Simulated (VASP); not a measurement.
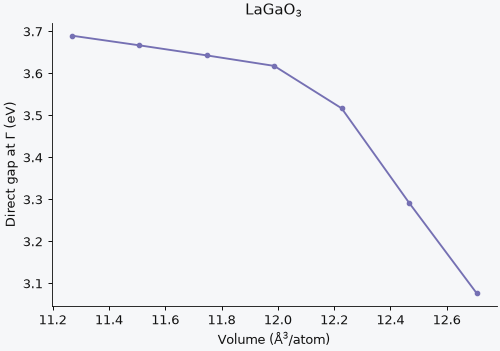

Direct gap at Γ.

System: cubic perovskite-type LaGaO3, space group Pm-3m, 5 atoms in the cell. The cell is scaled uniformly. VASP 6.6.1; PBE, VASP PAW PBE potentials, release 64 (La, Ga_d, O), no spin polarisation, no spin-orbit coupling, 7×7×7 k mesh, 520 eV cutoff, Fermi-Dirac smearing of 0.05 eV.

How does this gap move from 11.27 Å³/atom to 12.71 Å³/atom?

Γ falls by 0.61 eV.

The values:
```csv
volume,Γ (eV),pressure (GPa)
11.27 Å³/atom,3.69,12.9
11.51 Å³/atom,3.67,8.3
11.75 Å³/atom,3.64,4.1
11.99 Å³/atom,3.62,0.4
12.23 Å³/atom,3.52,−3.0
12.47 Å³/atom,3.29,−6.0
12.71 Å³/atom,3.08,−8.7
```

The smallest gap over all k points computed is 3.47, 3.46, 3.44, 3.42, 3.32, 3.08 and 2.86 eV in turn; it lies up to 0.22 eV under the lowest value plotted. Semilocal functionals put the empty 4f levels of La too low. LDA, GGA and most meta-GGA functionals understate gaps. LaGaO3 is cubic only at high temperature; at room temperature it is distorted. A mesh with an odd division misses points of the zone boundary, where a smaller gap can lie.

Wall times with 5 atoms in the input: PBE single point, 39 s; PBE equation of state (6 runs), 35 to 43 s each. They ran on one MPI rank of Intel Xeon Platinum 8488C (Sapphire Rapids). Launch command: `mpirun -np 1 vasp_std > vasp.out`. The times give a sense of scale, and aren't a controlled comparison. The hosts were shared with other jobs, which can slow a run.
